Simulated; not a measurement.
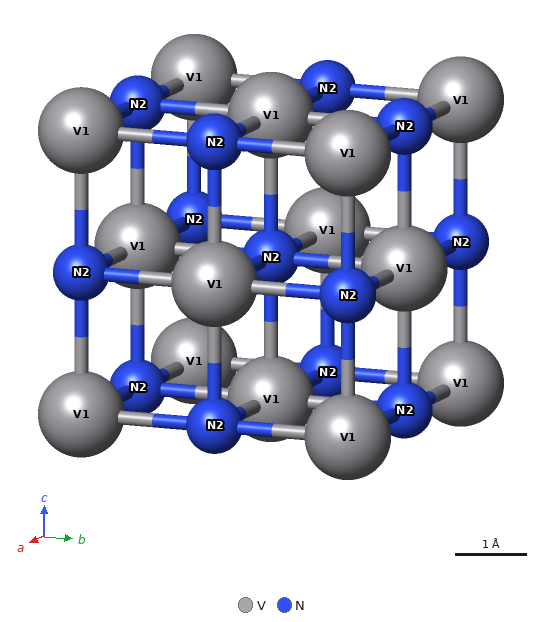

Fig. 1: The input geometry (ball-and-stick view of the cell 4 times as large as that of the calculation, set on its symmetry axes, seen slightly off an axis; atoms are numbered from 1 in the order of the input).

Run report: VN, single-point calculation

The run: single-point calculation of VN (2 atoms in the cell). Method and program: DFT, PBE, plane waves, PAW, Ueff = 8 eV on V d.

The structure derives from an entry of the Crystallography Open Database. The run did not end well. Figures and captions count atoms from 1; the log counts them from 0 in places.

### Input
```yaml
crystal:
  lattice:
    - [0.0, 2.064, 2.064]
    - [2.064, 0.0, 2.064]
    - [2.064, 2.064, 0.0]
  atoms:
    - { symbol: V, position: [0.0, 0.0, 0.0], spin: 2.0 }
    - { symbol: "N", position: [0.5, 0.5, 0.5] }
magnetization:
  spin_polarized: true
kpoints:
  mp_grid: { grid: [19, 19, 19] }
scf:
  occupations: { method: fermi_dirac, width: 0.05 }
hamiltonian:
  xc: pbe
  pseudopotentials: { kind: paw }
  hubbard: { sites: [{ species: V, l: d, u_eff: 8.0 }], double_counting: fll }
output:
  forces: true
  stress: true
  populations: true
  efg:
    quadrupole_moments_barn: { V: -0.052, "N": 0.02044 }
    contact_densities: true
basis:
  ecutwfc: "58.8 Ry"
```

Hardware: 1 thread of Intel Xeon @ 2.50GHz (Skylake/Cascade Lake), 64 GiB of memory available, shared host.

Run as:
```bash
dft run input.yaml --threads 1 --pin off --max-ram 3072MiB --backend cpu --events-out ev --progress --plain --runs-dir out
```

### The program's output
```
V: projections on atomic orbitals take those of the free atom [Ne] 3s2 3p6 3d3 4s2, of charge +0.00 (hamiltonian.pseudopotentials.projection_atoms); the dataset's partial waves leave at most 5.8e-7 of an orbital's norm unspanned inside its sphere
N: projections on atomic orbitals take those of the free atom [He] 2s2 2p3, of charge +0.00 (hamiltonian.pseudopotentials.projection_atoms); the dataset's partial waves leave at most 9.3e-9 of an orbital's norm unspanned inside its sphere
Engine: dft, x86_64-unknown-linux-gnu
Pseudopotentials: kind: paw
Pseudopotential: V, paw, valence charge 13, recommended cutoff 420 eV (normal), V.paw
Pseudopotential: N, paw, valence charge 5, recommended cutoff 420 eV (normal), N.paw
Functional definition: PBE
  parameter kappa = 0.804
  parameter beta = 0.06672455060314922
  exchange = pbe_x(kappa = kappa, mu = beta*pi^2/3)
  correlation = pbe_c(beta = beta)
Crystal: 2 atoms, lattice volume = 17.586 Å³
Basis set: ecut = 800.0147556320471 eV, 893 PW (Γ), exchange–correlation on 54×54×54 points (8 copies of the dense FFT grid, shifted against one another)
Bands: 14, of which v1, the nominal top of the filled ones, is band 9 counted from 1 (8 counted from 0)
Symmetry: 48 space group operations
Space group: Fm-3m (ITA 225), of the structure as read, at distance tolerance 2.6e-5 Å
Magnetic group: BNS 225.116 (UNI 1618), of the structure as read, at distance tolerance 2.6e-5 Å
k-points: 220 of 6859
Non-local potential: V, projectors of the file, l = 0: 3, l = 1: 2, l = 2: 3, l = 3: 1
Non-local potential: N, projectors of the file, l = 0: 2, l = 1: 2, l = 2: 1
PAW form: soft (Blöchl's): semilocal exchange-correlation on the pseudo side does not see the compensation charge
PAW one-centre angular grid: V, 590 points (default); XC on 64 Gauss nodes
PAW one-centre angular grid: N, 110 points (default); XC on 64 Gauss nodes
Initial density: superposition of atomic densities (chi_scale 0.1, normalization cell, long waves kept (reshape's long-wave potential 0.00 eV rms))
Starting moments: Σ|m| = 2 μB on 1 of 2 sites
Initial wavefunctions: pseudopotential atomic-orbital guess
Functional: x = pbe(κ = 0.804, μ = 0.2195149727645171), c = pbe(β = 0.06672455060314922)
SCF iter   1: F=—  HF=-3290.435374 eV  |F-HF|=—  |Δ(HF+E_count)|=         —  Δρ=7.17e-2 (↑3.94e-2 ↓7.17e-2)  dr2=1.98e0  dr2_m=1.42e-1  M=1.992 μB ∫|m|=2.345 μB  β_m=1.00  ethr=3.10e-3  ⟨swp⟩=4.1  Hψ=26943  notcnv=0
preconditioner: auto → none  [metal: Δε(μ)=0.010 eV  Ē_g=11.883 eV  σ=0.050 eV  W_gap=0.05  n_scr=8 (ndim 8)  ℏωp=28.0 eV  f_vac=0.000  D(μ)=1.51/eV (n_scr^D=14)  sad-step TF]
SCF iter   2: F=—  HF=-3290.616344 eV  |F-HF|=—  |Δ(HF+E_count)|=   1.81e-1  Δρ=3.27e-2 (↑2.30e-2 ↓3.27e-2)  dr2=3.46e-1  dr2_m=3.80e-2  M=2.000 μB ∫|m|=2.583 μB  β_m=1.00  ethr=3.10e-3  ⟨swp⟩=2.6  Hψ=13229  notcnv=0  defer=239
SCF iter   3: F=—  HF=-3290.855176 eV  |F-HF|=—  |Δ(HF+E_count)|=   2.39e-1  Δρ=1.87e-2 (↑1.87e-2 ↓1.31e-2)  dr2=5.31e-2  dr2_m=1.17e-2  M=2.000 μB ∫|m|=2.709 μB  β_m=1.00  ethr=1.92e-3  ⟨swp⟩=2.4  Hψ=10120  notcnv=0  defer=239
SCF iter   4: F=—  HF=-3291.087906 eV  |F-HF|=—  |Δ(HF+E_count)|=   2.33e-1  Δρ=7.14e-3 (↑7.14e-3 ↓3.68e-3)  dr2=6.07e-3  dr2_m=1.28e-3  M=2.000 μB ∫|m|=2.731 μB  β_m=0.30  ethr=2.95e-4  ⟨swp⟩=2.2  Hψ=11835  notcnv=0  defer=239
SCF iter   5: F=—  HF=-3291.255761 eV  |F-HF|=—  |Δ(HF+E_count)|=   1.68e-1  Δρ=9.58e-3 (↑9.58e-3 ↓1.46e-3)  dr2=1.33e-2  dr2_m=3.82e-3  M=2.000 μB ∫|m|=2.781 μB  β_m=1.00  ethr=3.37e-5  ⟨swp⟩=2.3  Hψ=11837  notcnv=0  defer=239
SCF iter   6: F=—  HF=-3291.367549 eV  |F-HF|=—  |Δ(HF+E_count)|=   1.12e-1  Δρ=5.34e-3 (↑5.34e-3 ↓1.49e-3)  dr2=4.30e-3  dr2_m=7.01e-4  M=2.000 μB ∫|m|=2.800 μB  β_m=1.00  ethr=3.37e-5  ⟨swp⟩=3.0  Hψ=11941  notcnv=0  defer=239
SCF iter   7: F=—  HF=-3291.454842 eV  |F-HF|=—  |Δ(HF+E_count)|=   8.73e-2  Δρ=1.35e-2 (↑1.35e-2 ↓5.23e-3)  dr2=5.14e-2  dr2_m=2.85e-3  M=2.000 μB ∫|m|=2.847 μB  β_m=1.00  ethr=2.39e-5  ⟨swp⟩=2.3  Hψ=11498  notcnv=0  defer=239
SCF iter   8: F=—  HF=-3291.503941 eV  |F-HF|=—  |Δ(HF+E_count)|=   4.91e-2  Δρ=8.75e-3 (↑8.75e-3 ↓5.35e-3)  dr2=3.14e-2  dr2_m=5.85e-4  M=2.000 μB ∫|m|=2.856 μB  β_m=1.00  ethr=2.39e-5  ⟨swp⟩=2.3  Hψ=10050  notcnv=0  defer=239
SCF iter   9: F=—  HF=-3291.535386 eV  |F-HF|=—  |Δ(HF+E_count)|=   3.14e-2  Δρ=4.53e-3 (↑4.53e-3 ↓3.59e-3)  dr2=9.62e-3  dr2_m=1.73e-4  M=2.000 μB ∫|m|=2.851 μB  β_m=0.30  ethr=2.39e-5  ⟨swp⟩=2.9  Hψ=11623  notcnv=0  defer=239
Mixer restart at iter 9: flushing history
spin-set hold released at iteration 9 (site moments contracting): the magnetisation degrees of freedom join the quasi-Newton model from the next iteration; the mixer history was flushed
SCF iter  10: F=—  HF=-3291.557088 eV  |F-HF|=—  |Δ(HF+E_count)|=   2.17e-2  Δρ=4.00e-3 (↑4.00e-3 ↓1.46e-3)  dr2=1.44e-3  dr2_m=5.49e-4  M=2.000 μB ∫|m|=2.832 μB  β_m=0.52  ethr=2.39e-5  ⟨swp⟩=2.5  Hψ=11601  notcnv=0  defer=239
SCF iter  11: F=—  HF=-3291.585594 eV  |F-HF|=—  |Δ(HF+E_count)|=   2.85e-2  Δρ=5.50e-3 (↑5.50e-3 ↓2.42e-3)  dr2=9.80e-3  dr2_m=5.78e-4  M=2.000 μB ∫|m|=2.856 μB  β_m=0.43  ethr=8.02e-6  ⟨swp⟩=2.4  Hψ=11097  notcnv=0  defer=239
SCF iter  12: F=—  HF=-3291.600390 eV  |F-HF|=—  |Δ(HF+E_count)|=   1.48e-2  Δρ=1.71e-3 (↑1.71e-3 ↓2.48e-4)  dr2=1.03e-4  dr2_m=1.39e-4  M=2.000 μB ∫|m|=2.842 μB  β_m=0.73  ethr=8.02e-6  ⟨swp⟩=2.0  Hψ=12755  notcnv=0  defer=237
SCF iter  13: F=—  HF=-3291.602940 eV  |F-HF|=—  |Δ(HF+E_count)|=   2.55e-3  Δρ=3.66e-4 (↑3.66e-4 ↓2.49e-4)  dr2=2.21e-5  dr2_m=8.80e-6  M=2.000 μB ∫|m|=2.841 μB  β_m=0.66  ethr=5.70e-7  ⟨swp⟩=2.0  Hψ=10204  notcnv=0  defer=237
SCF iter  14: F=—  HF=-3291.602944 eV  |F-HF|=—  |Δ(HF+E_count)|=   3.90e-6  Δρ=2.21e-4 (↑2.21e-4 ↓6.29e-5)  dr2=5.41e-6  dr2_m=3.16e-6  M=2.000 μB ∫|m|=2.841 μB  β_m=0.83  ethr=1.23e-7  ⟨swp⟩=2.4  Hψ=10378  notcnv=0  defer=236
SCF iter  15: F=—  HF=-3291.602947 eV  |F-HF|=—  |Δ(HF+E_count)|=   2.92e-6  Δρ=1.21e-4 (↑1.21e-4 ↓4.15e-5)  dr2=1.64e-6  dr2_m=9.32e-7  M=2.000 μB ∫|m|=2.840 μB  β_m=0.92  ethr=3.00e-8  ⟨swp⟩=1.5  Hψ=6803  notcnv=0  defer=236
SCF iter  16: F=-3291.602947 eV  HF=-3291.602947 eV  |F-HF|=3.15e-9  |Δ(HF+E_count)|=   2.63e-7  Δρ=3.21e-6 (↑2.60e-6 ↓3.21e-6)  dr2=3.39e-10  dr2_m=1.24e-9  M=2.000 μB ∫|m|=2.839 μB  ethr=5.56e-10  ⟨swp⟩=4.8  Hψ=25651  notcnv=0
SCF 1 converged in 16 iterations: F = -3291.602947 eV  dr2 = 3.39e-10
  greatest PAW one-centre occupation: 1.000 electrons in one spin orbital (limit 2), on the V atom at site 0 (counted from 0), in its partial waves of l = 1
Symmetry: 16 space group operations
k-points: 550 of 6859
Initial density: read from a saved state, or passed on in memory by an earlier SCF of this step, an earlier step, the calling program or the single point that the run made first
Starting moments: Σ|m| = 2 μB on 1 of 2 sites; this step starts from the density that it was given
Initial wavefunctions: those read from a saved state, or passed on in memory by an earlier step or the calling program
iter 1 solved again at ethr=1.87e-12 eV; its pass at ethr=5.56e-6 eV (dr2=3.36e-10 eV) is discarded
SCF iter   1: F=—  HF=-3291.602947 eV  |F-HF|=—  |Δ(HF+E_count)|=         —  Δρ=3.21e-6 (↑2.60e-6 ↓3.21e-6)  dr2=3.36e-10  dr2_m=1.24e-9  M=2.000 μB ∫|m|=2.839 μB  ethr=1.87e-12  ⟨swp⟩=1.0  Hψ=92692  notcnv=0
preconditioner: auto → none  [metal: Δε(μ)=0.011 eV  Ē_g=12.476 eV  σ=0.050 eV  W_gap=0.05  n_scr=8 (ndim 8)  ℏωp=28.0 eV  f_vac=0.000  D(μ)=1.07/eV (n_scr^D=14)]
SCF iter   2: F=—  HF=-3292.186084 eV  |F-HF|=—  |Δ(HF+E_count)|=   5.83e-1  Δρ=8.64e-3 (↑8.07e-3 ↓8.64e-3)  dr2=2.52e-2  dr2_m=2.57e-3  M=2.000 μB ∫|m|=2.229 μB  ethr=2.84e-5  ⟨swp⟩=1.0  Hψ=85524  notcnv=0
SCF iter   3: F=—  HF=-3292.185675 eV  |F-HF|=—  |Δ(HF+E_count)|=   4.09e-4  Δρ=8.52e-4 (↑8.52e-4 ↓7.81e-4)  dr2=1.06e-4  dr2_m=3.35e-5  M=2.000 μB ∫|m|=2.153 μB  ethr=5.56e-6  ⟨swp⟩=1.0  Hψ=50086  notcnv=0
SCF iter   4: F=—  HF=-3292.185661 eV  |F-HF|=—  |Δ(HF+E_count)|=   1.39e-5  Δρ=5.44e-5 (↑5.44e-5 ↓3.43e-5)  dr2=2.66e-7  dr2_m=1.54e-7  M=2.000 μB ∫|m|=2.148 μB  ethr=1.28e-6  ⟨swp⟩=1.0  Hψ=38316  notcnv=0
SCF iter   5: F=-3292.185661 eV  HF=-3292.185661 eV  |F-HF|=2.65e-9  |Δ(HF+E_count)|=   8.98e-8  Δρ=5.78e-6 (↑5.78e-6 ↓3.43e-6)  dr2=3.58e-9  dr2_m=2.33e-9  M=2.000 μB ∫|m|=2.147 μB  ethr=5.56e-10  ⟨swp⟩=1.0  Hψ=40752  notcnv=0
SCF iter   6: F=-3292.185661 eV  HF=-3292.185661 eV  |F-HF|=2.57e-9  |Δ(HF+E_count)|=  7.05e-11  Δρ=5.75e-6 (↑5.75e-6 ↓3.44e-6)  dr2=3.51e-9  dr2_m=2.33e-9  M=2.000 μB ∫|m|=2.147 μB  ethr=1.99e-11  ⟨swp⟩=1.0  Hψ=48795  notcnv=0
SCF 2 converged in 6 iterations: F = -3292.185661 eV  dr2 = 3.51e-9
  greatest PAW one-centre occupation: 1.000 electrons in one spin orbital (limit 2), on the V atom at site 0 (counted from 0), in its partial waves of l = 0
```

### What the run reported

| quantity | value |
| --- | --- |
| outcome | stopped at the time limit |
| space group (tolerance 0.01 Å) | Fm-3m (225) |
| wall time | 3.1 min |
| peak memory | 2 GiB |

### What went wrong

Settings chosen away from the usual ones: hamiltonian.hubbard = {"sites": [{"species": "V", "l": "d", "u_eff": 8.0}], "double_counting": "fll"}, basis.ecutwfc = "58.8 Ry". The run was cut off by its time limit, so the output is incomplete.
